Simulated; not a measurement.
The input:

```yaml
crystal:
  lattice:
    - [4.0473293151, 0.0, 0.0]
    - [-2.0236646576, 3.5050900044, 0.0]
    - [0.0, 0.0, 18.05206491]
  atoms:
    - { symbol: In, position: [0.3333333333, 0.6666666667, 0.07739049] }
    - { symbol: In, position: [0.3333333333, 0.6666666667, 0.92260951] }
    - { symbol: In, position: [0.0, 0.0, 0.42260632] }
    - { symbol: In, position: [0.0, 0.0, 0.57739368] }
    - { symbol: Se, position: [0.3333333333, 0.6666666667, 0.35298428] }
    - { symbol: Se, position: [0.3333333333, 0.6666666667, 0.64701572] }
    - { symbol: Se, position: [0.6666666667, 0.3333333333, 0.14699993] }
    - { symbol: Se, position: [0.6666666667, 0.3333333333, 0.85300007] }
hamiltonian:
  xc: r2scan
  pseudopotentials: { kind: paw }
kpoints:
  mp_grid: { grid: [8, 8, 2] }
  band_path:
    path:
      - [[0.0, 0.0, 0.0], [0.5, 0.0, 0.0], [0.3333333333, 0.3333333333, 0.0], [0.0, 0.0, 0.0], [0.0, 0.0, 0.5], [0.5, 0.0, 0.5], [0.3333333333, 0.3333333333, 0.5], [0.0, 0.0, 0.5]]
      - [[0.5, 0.0, 0.5], [0.5, 0.0, 0.0]]
      - [[0.3333333333, 0.3333333333, 0.0], [0.3333333333, 0.3333333333, 0.5]]
    npoints: 10
scf:
  occupations: { method: fermi_dirac, width: 0.05 }
  n_extra_bands: 20
output:
  forces: true
  stress: true
  eigenvalues: true
  fatbands: true
```

System: InSe, space group P-6m2, 8 atoms in the cell.

r2SCAN, built-in PAW, no spin polarisation, no spin-orbit coupling, 8×8×2 k mesh, 500 eV cutoff, Fermi-Dirac smearing of 0.05 eV.

What does the calculation give for the electronic structure? The path is Γ–M–K–Γ–A–L–H–A|L–M|K–H.

The bands leave a gap. The gap along this path is 1.14 eV and direct: both edges lie at Γ. The top valence level at Γ is a single band, not degenerate (spin aside). The top valence band spans 1.6 eV and the lowest conduction band 1.8 eV. The direct gaps are 3.34 eV at M, 1.14 eV at Γ and 3.83 eV at H.

Spin-orbit coupling is left out, which matters for In and Se. The PAW data sets were made with another functional. LDA, GGA and most meta-GGA functionals understate gaps. Most measured crystals of this composition in the Crystallography Open Database have another space group (No. 160).

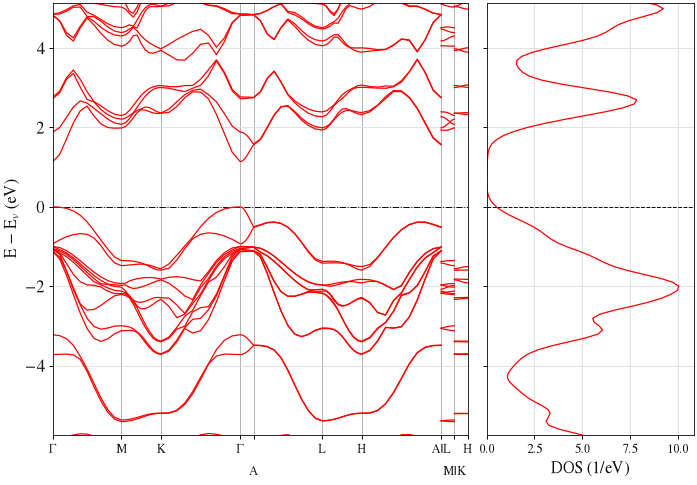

Band structure and density of states. Energies are counted from the top of the valence band. The DOS curve is built from the levels of the k mesh with Gaussians 0.55 eV wide, which also blur the band edges; ripples of that width can come from the mesh.

Run time: the r2SCAN band structure behind this (8 atoms in its input) took 2.4 min on 4 threads of Intel Xeon at 2.5 GHz (Skylake/Cascade Lake), with a peak memory of 1.9 GiB. Command: `dft run input.yaml --threads 4 --pin off --max-ram 11264MiB --backend cpu --events-out ev --progress --plain --runs-dir out`. The host was shared, and the program was a development build.
